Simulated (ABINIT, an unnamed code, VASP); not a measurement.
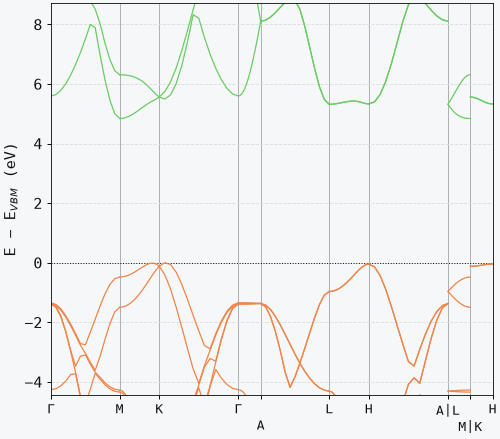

Band structure. Energies are counted from the top of the valence band.

Which of these calculations gave it?
A. rocksalt CsH, space group Fm-3m (No. 225), 2 atoms in the primitive cell (cubic a = 6.376 Å); PBEsol
B. fluorite-type ZrO₂, space group Fm-3m (No. 225), 3 atoms in the primitive cell (cubic a = 5.090 Å); r2SCAN
C. layered hexagonal BN, space group P6_3/mmc (No. 194), 4 atoms in the cell (a = 2.498 Å, c = 6.636 Å (hexagonal axes)); r2SCAN

Answer. C. An insulator. The gap along this path is 4.84 eV and indirect, from the valence-band top between K and Γ to the conduction-band bottom at M; the smallest direct gap is 5.32 eV, at M. At H the top valence band lies only 0.04 eV lower. The direct gaps are 6.29 eV at L, 5.32 eV at M and 9.48 eV at A. A hexagonal (primitive) lattice: the path Γ–M–K–Γ–A–L–H–A|L–M|K–H runs through the special points of its Brillouin zone.

Method: r2SCAN, VASP PAW PBE potentials, release 64 (N, B), no spin polarisation, no spin-orbit coupling, 12×12×4 k mesh, 520 eV cutoff, Gaussian smearing of 0.02 eV (VASP 6.6.1).

The PAW data sets were made with another functional. LDA, GGA and most meta-GGA functionals understate gaps.

How long it took:

- VASP: 154 s of wall time on 1 core of an Intel Xeon 6975P-C (Granite Rapids), started by `mpirun -np 1 vasp_std > vasp.out`.

The time is that of one run on a shared host, so it is rough.
